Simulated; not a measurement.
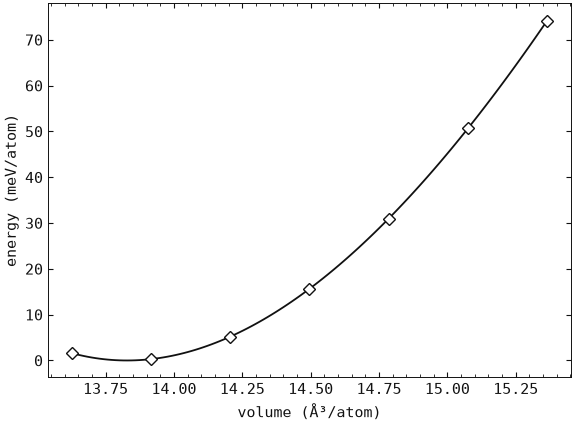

The figure shows the energy against volume for SnO₂, space group R-3m (No. 166).

The given structure:
```cif
data_structure
_symmetry_space_group_name_H-M 'P 1'
_symmetry_Int_Tables_number 1
_cell_length_a 5.1510
_cell_length_b 5.1510
_cell_length_c 5.1510
_cell_angle_alpha 36.594
_cell_angle_beta 36.594
_cell_angle_gamma 36.594
_cell_volume 43.49
loop_
_atom_site_label
_atom_site_type_symbol
_atom_site_fract_x
_atom_site_fract_y
_atom_site_fract_z
_atom_site_occupancy
Sn1 Sn 0.50000 0.50000 0.50000 1
O1 O 0.76283 0.76283 0.76283 1
O2 O 0.23717 0.23717 0.23717 1
```

Calculation: all-electron LAPW DFT, no spin polarisation; energies at scaled volumes of the given cell, shape and fractions fixed, counted from the fit's minimum, third-order Birch-Murnaghan fit. Level: r2SCAN.

k mesh 10×10×10; occupations Fermi–Dirac; smearing width 0.05 eV; potentials all electron LAPW, scalar relativistic; program settings basis error eV/atom 0.002.

This calculation gives: equilibrium volume 13.83 Å³/atom and bulk modulus 170 GPa.

Now the level changes from r2SCAN to PBEsol. How do these quantities change?

The equilibrium volume rises from 13.83 to 13.98 Å³/atom (+1.1 %) and the bulk modulus falls from 170 to 156 GPa (−8.2 %).

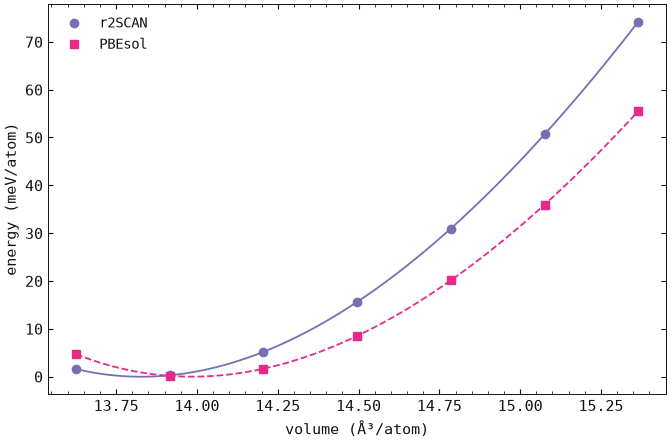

The two results together.

For both, limits of the calculation: the atomic fractions, and in a volume scan the shape, are frozen while scaling, which makes layered, chain and framework solids too stiff.

V0 and the bulk modulus come from third-order Birch–Murnaghan fits.

Wall-clock times with 3 atoms in the input: PBEsol equation of state, 2.9 min; r2SCAN equation of state, 3.7 min. They ran on 2 threads of Intel Xeon at 2.7 GHz. This isn't a like-for-like benchmark. The hosts were shared, so the times are rough. The program was a development build.
